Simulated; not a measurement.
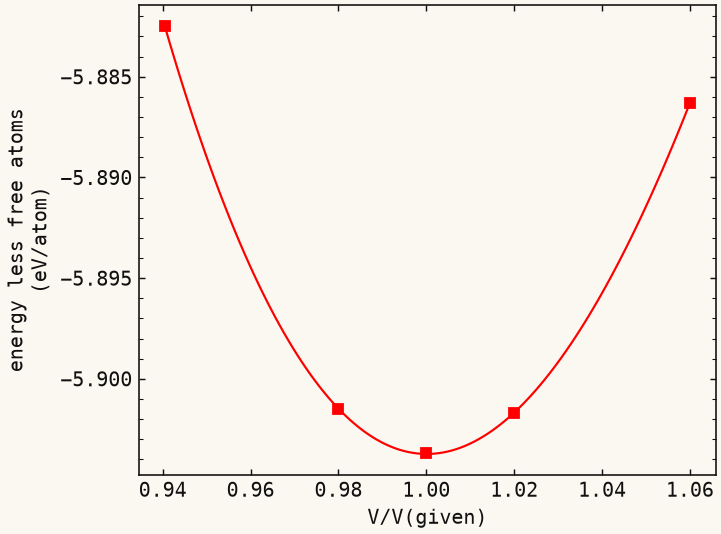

The plot gives the computed energy less free atoms against V/V(given).

Method: periodic Kohn-Sham DFT of a crystal at fixed atoms, scaled to the stated factor times the given cell; pressure positive in compression, energy less spherical unpolarised free atoms. Level: PBE.

Q: For which of these solids was it computed?
A. Rh, Pm-3m (No. 221), 16.3 Å³/atom
B. YbN, F-43m (No. 216), 17.4 Å³/atom
C. InTe, Fm-3m (No. 225), 24.0 Å³/atom

A: B, YbN: energy less free atoms from −5.9037 eV/atom to −5.8825 eV/atom, V0 17.37 Å³/atom, B0 99.1 GPa. The others give: InTe, energy less free atoms from −2.9509 eV/atom to −2.5918 eV/atom; Rh, energy less free atoms from −6.4992 eV/atom to −6.4622 eV/atom, V0 16.31 Å³/atom, B0 182 GPa.

For InTe, limits of the calculation: no spin-orbit coupling on heavy atoms; the volumes run don't bracket the minimum of the energy, so any equilibrium value is extrapolated.

For YbN, limits of the calculation: no spin-orbit coupling on heavy atoms; open f shell, the state may not be the lowest.

Cost: 15 timed runs behind this needed 7.9 to 38 s of wall time each (median 13 s), on one thread (processor not recorded). The program was a development build.
